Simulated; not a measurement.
Input of the run:

```
crystal:
  lattice:
    - [4.1367924255, 0.0, 0.0]
    - [0.0, 5.8503079529, 0.0]
    - [0.0, 0.0, 25.3419810638]
  atoms:
    - { symbol: Sn, position: [0.5, 0.0, 0.2959516062] }
    - { symbol: S, position: [0.5, 0.5, 0.2959516062] }
    - { symbol: Sn, position: [0.0, 0.5, 0.3775709637] }
    - { symbol: S, position: [0.0, 0.0, 0.3775709637] }
    - { symbol: Sn, position: [0.5, 0.0, 0.4591903212] }
    - { symbol: S, position: [0.5, 0.5, 0.4591903212] }
    - { symbol: Sn, position: [0.0, 0.5, 0.5408096788] }
    - { symbol: S, position: [0.0, 0.0, 0.5408096788] }
    - { symbol: Sn, position: [0.5, 0.0, 0.6224290363] }
    - { symbol: S, position: [0.5, 0.5, 0.6224290363] }
    - { symbol: Sn, position: [0.0, 0.5, 0.7040483938] }
    - { symbol: S, position: [0.0, 0.0, 0.7040483938] }
basis:
  ecutwfc: 420
kpoints:
  mp_grid: { grid: [8, 6, 1] }
hamiltonian:
  xc: pbe
scf:
  occupations: { method: gaussian, width: 0.05 }
output:
  forces: true
  eigenvalues: true
relax:
  adjacent_minimum: "off"
  f_tol: 0.02
  max_steps: 60
efield:
  axis: 3
  dipole_correction: true
  ramp_width: 0.04
```

Run as:
```bash
dft run input.yaml --threads 1 --pin off --max-ram 2560MiB --backend cpu --events-out ev --progress --plain --runs-dir out
```

What does the potential across the slab give for the band edges against vacuum?

From the vacuum level at the right face the ionisation potential is 4.56 eV and the electron affinity 3.64 eV; the left face gives the same. The slab's gap, their difference before rounding, is 0.92 eV. The two vacuum levels agree, so the slab has no net dipole along its normal. The outermost atoms are 11.0 Å apart, which leaves 14.3 Å of vacuum in a cell 25.3 Å high.

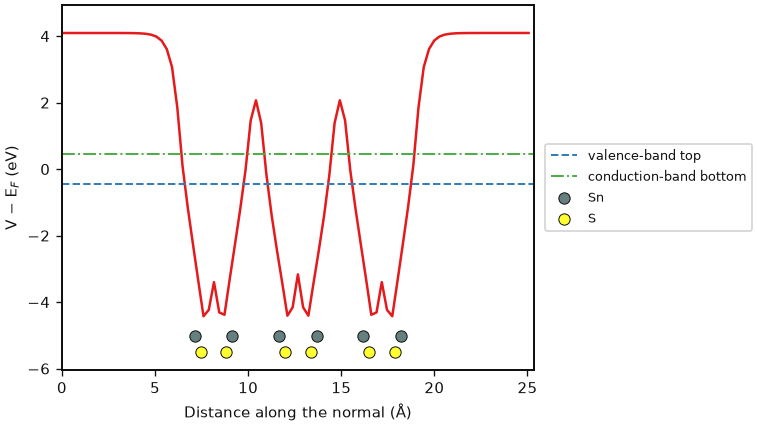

Plane-averaged electrostatic potential energy of an electron across the slab; circles at the bottom mark the heights of the atoms (positions after relaxation).

Cost: the PBE relaxation behind this (12 atoms in its input) needed 4.1 min (wall time) on one thread of AMD EPYC 9R45 (Zen 5), with a peak memory of 1.1 GiB. The host was shared with other jobs. The program was a development build.
